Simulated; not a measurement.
## Single-point calculation, with input and output: Rh

Rh (C2/m, 2 atoms in the cell), computed with DFT PBEsol, scalar-relativistic, plane waves, PAW, no spin polarisation.

The structure derives from a Materials Project entry. It belongs to a series of runs on one base structure; here: atom 1 (Rh) moved by (-0.150, -0.300) A along y and z. Figures and captions count atoms from 1; the log counts them from 0 in places.

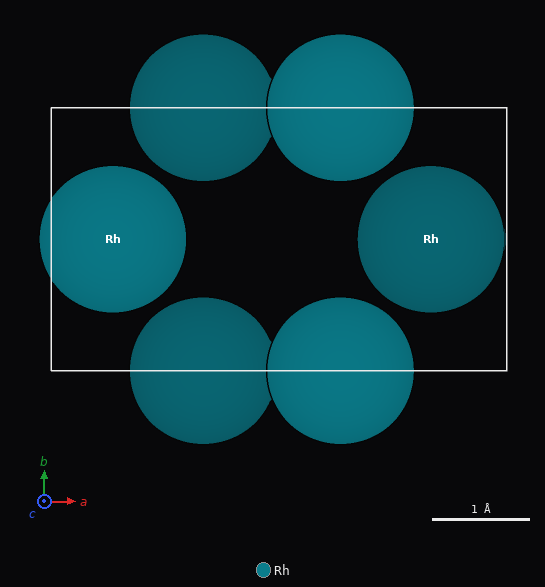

Fig. 1: The input geometry (spheres-only view of the cell 2 times as large as that of the calculation, set on its symmetry axes, along the c axis). An atom can appear more than once, as a periodic image.

## Input
```yaml
crystal:
  lattice:
    - [2.7309790422, 0.0, 0.0]
    - [-1.3654895211, 2.3650972278, 0.0]
    - [0.0, 0.0, 4.428489]
  atoms:
    - { symbol: Rh, position: [0.6349554968, 0.2699109936, 0.6822568036] }
    - { symbol: Rh, position: [0.3333333333, 0.6666666667, 0.25] }
basis:
  ecutwfc: 420
kpoints:
  mp_grid: { grid: [18, 18, 12] }
hamiltonian:
  xc: pbesol
scf:
  occupations: { method: gaussian, width: 0.15 }
output:
  forces: true
  stress: true
  eigenvalues: true
  write_density: true
  write_potential: true
  elf: true
  volumetric_format: npy
```

Hardware: 1 thread of Intel Xeon @ 2.70GHz, 189 GiB of memory available, shared host.

Launched with:
```bash
dft run input.yaml --threads 1 --pin off --max-ram 2560MiB --backend cpu --events-out ev --progress --plain --runs-dir out
```

## The program's output
```
Engine: dft, x86_64-unknown-linux-gnu
Pseudopotentials: kind: paw
Pseudopotential: Rh, paw, valence charge 17, recommended cutoff 420 eV (normal), Rh.paw
Functional definition: PBEsol
  exchange = pbesol_x
  correlation = pbesol_c
Crystal: 2 atoms, lattice volume = 28.604 Å³
Basis set: ecut = 420 eV, 573 PW (Γ), exchange–correlation on 40×40×60 points (8 copies of the dense FFT grid, shifted against one another)
Bands: 21, of which v1, the nominal top of the filled ones, is band 17 counted from 1 (16 counted from 0)
Symmetry: 4 space group operations
Space group: C2/m (ITA 12), of the structure as read, at distance tolerance 3.1e-5 Å
k-points: 1037 of 3888
Non-local potential: Rh, projectors of the file, l = 0: 3, l = 1: 2, l = 2: 2, l = 3: 1
PAW form: soft (Blöchl's): semilocal exchange-correlation on the pseudo side does not see the compensation charge
PAW frozen core: Rh, regenerated for the run's functional, and the local potential with it (the file was generated under x = pbe(κ = 0.804, μ = 0.2195149727645171), c = pbe(β = 0.06672455060314922))
PAW one-centre angular grid: Rh, 590 points (default); XC on 64 Gauss nodes
Initial density: superposition of atomic densities (neutral atoms: chi_scale 0, normalization atom), corrected by the library's trained network
Initial wavefunctions: pseudopotential atomic-orbital guess
Functional: x = pbesol(κ = 0.804, μ = 0.12345679012345678), c = pbesol(β = 0.046)
SCF iter   1: F=—  HF=-12676.900939 eV  |F-HF|=—  |Δ(HF+E_count)|=         —  Δρ=1.29e-2  dr2=3.26e-2  ethr=1.77e-3  ⟨swp⟩=4.8  Hψ=83715  notcnv=0
preconditioner: auto → none  [metal: Δε(μ)=0.001 eV  Ē_g=7.326 eV  σ=0.150 eV  W_gap=0.00  n_scr=8 (ndim 8)  ℏωp=29.5 eV  f_vac=0.000  D(μ)=3.17/eV (n_scr^D=36)  sad-step TF]
SCF iter   2: F=—  HF=-12676.896891 eV  |F-HF|=—  |Δ(HF+E_count)|=   4.05e-3  Δρ=6.85e-3  dr2=9.47e-3  ethr=9.58e-5  ⟨swp⟩=1.3  Hψ=32934  notcnv=0
SCF iter   3: F=—  HF=-12676.894468 eV  |F-HF|=—  |Δ(HF+E_count)|=   2.42e-3  Δρ=5.55e-4  dr2=1.12e-4  ethr=2.79e-5  ⟨swp⟩=2.0  Hψ=30651  notcnv=0
SCF iter   4: F=—  HF=-12676.894513 eV  |F-HF|=—  |Δ(HF+E_count)|=   4.49e-5  Δρ=5.27e-4  dr2=2.07e-4  ethr=3.28e-7  ⟨swp⟩=2.9  Hψ=45641  notcnv=0
SCF iter   5: F=—  HF=-12676.894461 eV  |F-HF|=—  |Δ(HF+E_count)|=   5.21e-5  Δρ=7.72e-5  dr2=1.09e-6  ethr=3.28e-7  ⟨swp⟩=2.0  Hψ=31065  notcnv=0
SCF iter   6: F=—  HF=-12676.894472 eV  |F-HF|=—  |Δ(HF+E_count)|=   1.12e-5  Δρ=1.80e-5  dr2=4.03e-8  ethr=2.94e-10  ⟨swp⟩=9.6  Hψ=159293  notcnv=0
SCF iter   7: F=-12676.894472 eV  HF=-12676.894472 eV  |F-HF|=2.71e-10  |Δ(HF+E_count)|=   5.58e-9  Δρ=3.23e-6  dr2=8.66e-10  ethr=1.19e-10  ⟨swp⟩=5.7  Hψ=129927  notcnv=0
SCF 1 converged in 7 iterations: F = -12676.894472 eV  dr2 = 8.66e-10
  greatest PAW one-centre occupation: 1.000 electrons in one spin orbital (limit 2), on the Rh atom at site 1 (counted from 0), in its partial waves of l = 0
```

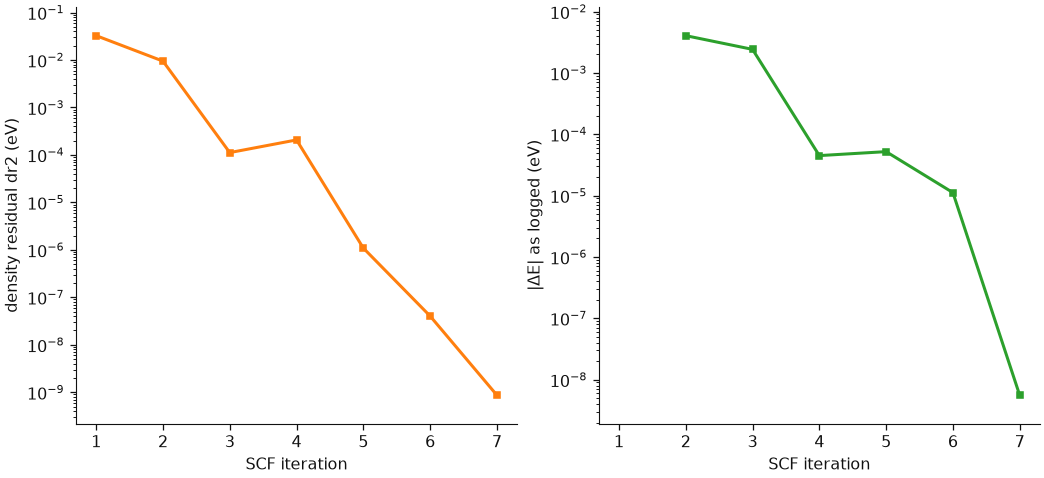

Fig. 2: Convergence of the self-consistent field: density residual dr2 and size of the energy change against the SCF iteration. The residual falls almost steadily, with no more than small rises.

```
SCF converged after 7 iterations
Free energy (F): -12676.894472 eV
Harris-Foulkes:  -12676.894472 eV  (|F-HF|=2.71e-10)
Internal energy: -12676.858079 eV  (E = F + TS)
E sigma→0 (E₀):  -12676.876276 eV
Entropy (-TS):   -0.036393 eV (-18.197 meV/atom)
Fermi energy:    21.319058 eV
--- Per-component energies (eV) ---
  E_band       = -209.890390
  E_kinetic    = 1146.725978
  E_local      = -3375.053401  (includes V_loc(G=0)·N_el)
  E_nonlocal   = 713.868211
  E_hartree    = 1201.943745
  E_xc         = -440.817883
  E_vxc        = -555.385230  (∫ρ·V_xc dr)
  E_paw        = -7048.107344  (= ΣΔE_a)
  E_vpaw       = -543.935005  (= ΣTr[D̂ρ^β])
  E_aug_tail   = 0.001674  (compensation charges beyond the density's cutoff)
  E_ewald      = -4875.971459
  E_core_change = 0.552399  (= ΣΔE_core)
  E_smearing   = -0.036393  (= −TS)
  E_closure    = -0.000000  (closes the sum)
  Σ components = -12676.894472   (vs F -12676.894472, Δ=0.00e0)
--- Forces (eV/Å), atoms counted from 1 ---
  atom   1  Rh     0.00000000     0.85047824     3.00099192
  atom   2  Rh     0.00000000    -0.85047824    -3.00099192
  max |Σ_I F_I| component: 4.44e-16 eV/Å
--- Stress (GPa, compression-positive) ---
       -6.786367       0.000000       0.000000
        0.000000       0.603420       7.613978
        0.000000       7.613987       5.269052
  P = ⅓ Tr σ = -0.3046 GPa (-3.046 kbar)
--- Band table (eV; the first three rows and the last of 1037) ---
  k-point 0: bands = ["-57.6215", "-57.4448", "-25.9673", "-25.2775", "-25.1791", "-25.0869", "-25.0802", "-25.0571", "13.4017", "14.9990", "17.8726", "18.0684", "18.1047", "18.2339", "18.6165", "19.5721", "20.0723", "21.2026", "21.8890", "22.3072", "28.5702"]
  k-point 1: bands = ["-57.6206", "-57.4458", "-25.9598", "-25.2764", "-25.1785", "-25.0944", "-25.0807", "-25.0588", "13.4675", "15.0133", "17.8439", "18.0740", "18.0769", "18.2253", "18.6011", "19.5944", "20.1135", "21.2182", "21.8639", "22.0241", "28.9359"]
  k-point 2: bands = ["-57.6181", "-57.4484", "-25.9385", "-25.2733", "-25.1771", "-25.1165", "-25.0822", "-25.0628", "13.6601", "15.0523", "17.7857", "18.0077", "18.0788", "18.1872", "18.5441", "19.6684", "20.2275", "21.2560", "21.3188", "21.8197", "29.8551"]
  k-point 1036: bands = ["-57.5144", "-57.4281", "-25.8059", "-25.6308", "-25.5784", "-25.2959", "-25.2685", "-25.1498", "15.7004", "16.3311", "16.4931", "17.1430", "18.0964", "18.5919", "19.0933", "20.5575", "21.5110", "21.9362", "23.8948", "29.1320", "30.8130"]
```

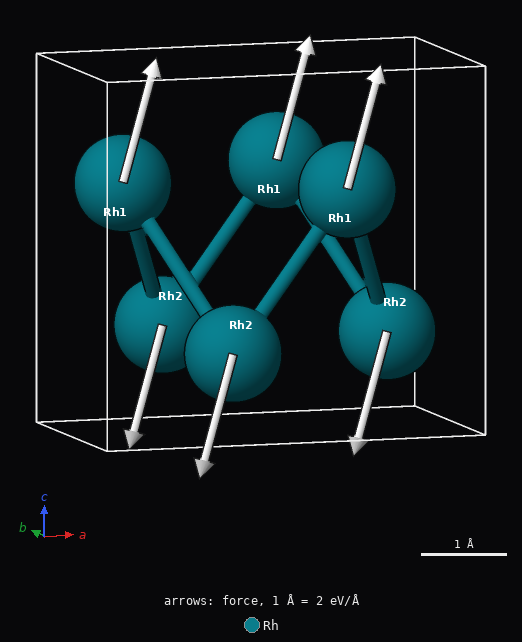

Fig. 3: Forces on the atoms as white arrows (ball-and-stick view of the cell 2 times as large as that of the calculation, set on its symmetry axes, seen slightly off an axis; atoms are numbered from 1 in the order of the input). The largest act on Rh1, Rh2 (3.12 eV/Å). The geometry is not a stationary point of this energy.

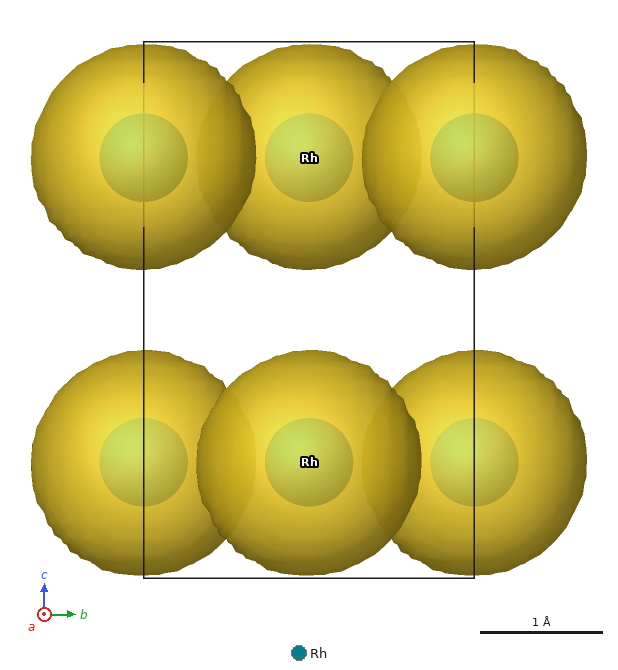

Fig. 4: Isosurface of the valence electron density at 1 e/Å³ (yellow), seen along the a axis. Sticks mark near contacts. The outline is the cell set on symmetry axes. At this value the density breaks into separate islands; it holds about 75 % of the electrons treated as valence (semicore included). It is pinched off along the Rh–Rh (2.39 Å) and Rh–Rh (2.53 Å) contacts. On the grid the lowest density along these lines, outside the cores, is 0.66 e/Å³ (Rh–Rh, 2.39 Å) and 0.5 e/Å³ (Rh–Rh, 2.53 Å). The plotted fields are those of the smooth pseudo-waves, so they aren't physical inside the PAW spheres.

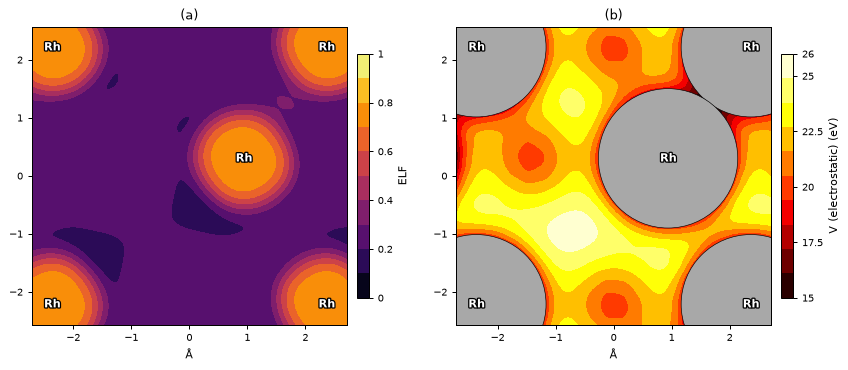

Fig. 5: (a) electron localisation function; (b) electrostatic potential (local pseudopotential plus Hartree) felt by an electron on the (010) plane of the conventional cell. Grey discs, where drawn, cover atomic cores. Rh–Rh (2.39 Å): the ELF is about 0.30 at the midpoint (no shared electron pair). The strong features right at Rh lie inside the PAW spheres (semicore, d or f shells) and say nothing about bonding. Outside the cores the potential energy rises away from the atoms and is highest about 2.0 Å from the nearest atoms; outside the discs it spans about 10 eV, and its zero is arbitrary.

## Results in brief

| quantity | value |
| --- | --- |
| outcome | converged |
| space group (tolerance 0.01 Å) | C2/m (12) |
| electrons treated | 34 |
| free energy | −12676.8945 eV |
| Fermi energy | 21.319 eV |
| gap on the k-point mesh | none (metallic) |
| pressure | −0.30 GPa |
| largest force (length of the vector) | 3.119 eV/Å |
| wall time | 40 s |
| peak memory | 0.72 GiB |
